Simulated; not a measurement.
Input of the run:

```
crystal:
  lattice:
    - [4.4648149481, 0.0, 0.0]
    - [0.0, 4.4648149481, 0.0]
    - [0.0, 0.0, 4.4648149481]
  atoms:
    - { symbol: Si, position: [0.8469210527, 0.8469210527, 0.8469210527] }
    - { symbol: Si, position: [0.6530789473, 0.1530789473, 0.3469210527] }
    - { symbol: Si, position: [0.3469210527, 0.6530789473, 0.1530789473] }
    - { symbol: Si, position: [0.1530789473, 0.3469210527, 0.6530789473] }
    - { symbol: Ni, position: [0.1487251979, 0.1487251979, 0.1487251979] }
    - { symbol: Ni, position: [0.3512748021, 0.8512748021, 0.6487251979] }
    - { symbol: Ni, position: [0.6487251979, 0.3512748021, 0.8512748021] }
    - { symbol: Ni, position: [0.8512748021, 0.6487251979, 0.3512748021] }
basis:
  ecutwfc: 500
kpoints:
  mp_grid: { grid: [8, 8, 8] }
  band_path:
    path:
      - [[0.0, 0.0, 0.0], [0.0, 0.5, 0.0], [0.5, 0.5, 0.0], [0.0, 0.0, 0.0], [0.5, 0.5, 0.5], [0.0, 0.5, 0.0]]
      - [[0.5, 0.5, 0.5], [0.5, 0.5, 0.0], [0.5, 0.0, 0.0]]
    npoints: 14
hamiltonian:
  xc: r2scan
scf:
  occupations: { method: gaussian, width: 0.1 }
  n_extra_bands: 20
output:
  forces: true
  stress: true
  eigenvalues: true
  populations: true
  dos: { projected: true, de: 0.02, nscf_kmesh: { grid: [12, 12, 12] } }
  bader: true
  write_density: true
  write_potential: true
  elf: true
  volumetric_format: npy
```

Command:
```bash
dft run input.yaml --threads 2 --pin off --max-ram 5120MiB --backend cpu --events-out ev --progress --plain --runs-dir out
```

What does the calculation give for the electronic structure? The path is Γ–X–M–Γ–R–X|R–M–X1.

A metal: 3 bands cross the Fermi level along this path. Bands cross the Fermi level on Γ–X, X–M, M–Γ, Γ–R, R–X and M–X1, and not on R–M. At M the nearest levels lie 1.09 eV below and 0.42 eV above the Fermi level.

The run has no spin polarisation, so a magnetic state may lie lower.

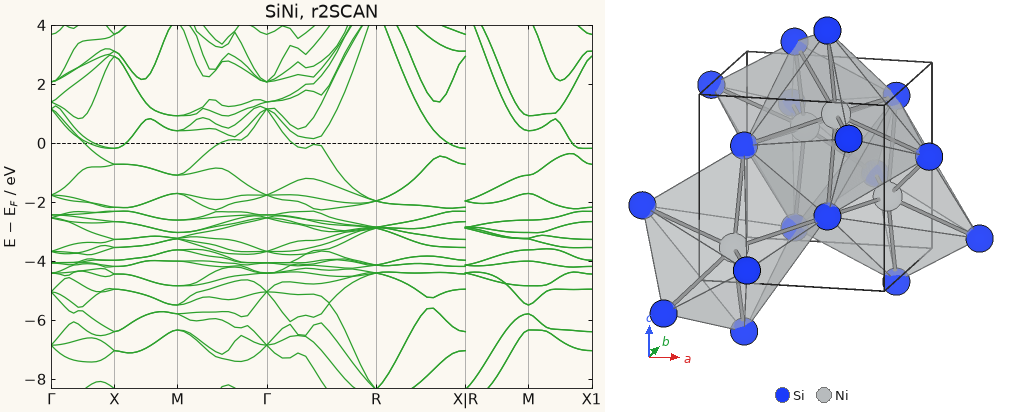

Band structure, beside the structure. Energies are counted from the Fermi level.

A run of the r2SCAN single point behind this (8 atoms in its input) needed 2.7 min on 2 threads of Arm Neoverse V2, with a peak memory of 0.88 GiB. The host was shared with other jobs. The program was a development build.
